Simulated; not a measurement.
AlGaN2

```
Al Ga N
1.0
     4.75833   -2.74722   -5.14278
    -4.75833   -2.74722   -5.14278
     0.00000    5.49445   -5.14278
Al Ga N
9 9 18
Cartesian
  0.0000 0.0000 -0.0035
  3.1722 0.0000 -5.1464
  -1.5861 -2.7473 -5.1464
  1.5861 2.7472 -5.1464
  -3.1722 0.0000 -5.1464
  1.5861 -2.7473 -5.1464
  0.0000 0.0000 -10.2892
  0.0000 0.0000 -5.1464
  -1.5861 2.7472 -5.1464
  0.0000 3.6629 -7.7282
  3.1722 -1.8315 -7.7282
  -1.5861 0.9157 -12.8709
  1.5861 0.9157 -7.7282
  -3.1722 -1.8315 -7.7282
  1.5861 0.9157 -12.8709
  0.0000 -1.8315 -12.8709
  0.0000 -1.8315 -7.7282
  -1.5861 0.9157 -7.7282
  0.0000 -1.8315 -4.5685
  -1.5861 0.9157 -4.5685
  3.1722 -1.8315 -4.5685
  1.5861 0.9158 -9.7113
  1.5861 0.9157 -4.5685
  -3.1722 -1.8315 -4.5685
  0.0000 3.6630 -4.5685
  0.0000 -1.8315 -9.7113
  -1.5861 0.9158 -9.7113
  0.0000 0.0000 -1.9122
  3.1722 0.0000 -7.0550
  -1.5861 -2.7473 -7.0550
  1.5861 2.7472 -7.0550
  -3.1722 0.0000 -7.0550
  1.5861 -2.7473 -7.0550
  0.0000 0.0000 -12.1978
  0.0000 0.0000 -7.0551
  -1.5861 2.7472 -7.0550
```

Space group P3m1; a cell that goes back to a database of computed crystals (as listed there, or changed since), not necessarily the ambient phase.

Level of theory: DFT PBE, scalar-relativistic, plane waves, PAW.

**What will maps of the valence pseudo-density and electron localisation function show?**

Al–N (1.92 Å): ρ is about 0.65 e/Å³ halfway; the ELF peaks at about 0.90 between the atoms; a polar covalent bond.
Ga–N (1.95 Å): the density is about 0.74 e/Å³ at the midpoint; the ELF peaks at about 0.85 in the valence shell of N, 0.7 Å from its nucleus, and is about 0.45 at the midpoint.

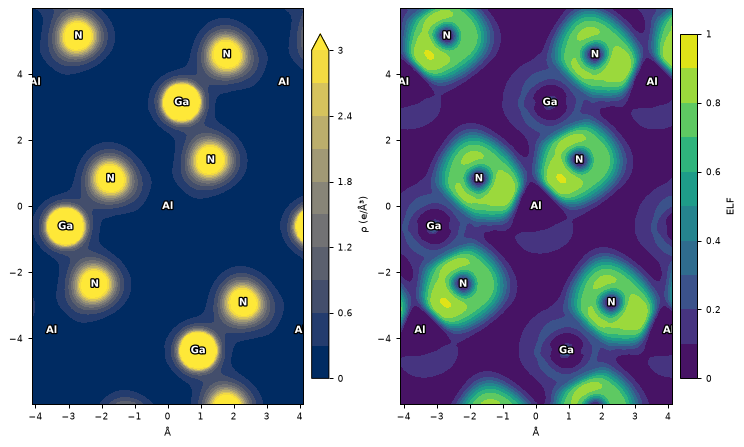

Computed valence pseudo-density and electron localisation function on the (11̄0) plane of the calculation cell, in this order. 

Core electrons are frozen (PAW), and the valence fields are smoothed inside the atomic spheres.

A run of the PBE single point behind this (36 atoms in its input) took 8.2 s of wall time on 4 threads of Arm Neoverse V1, with a peak memory of 0.87 GiB. Launch command: `dft run input.yaml --threads 4 --pin off --max-ram 6144MiB --backend cpu --events-out ev --progress --plain --runs-dir out`. The host was shared with other jobs. The program was a development build.
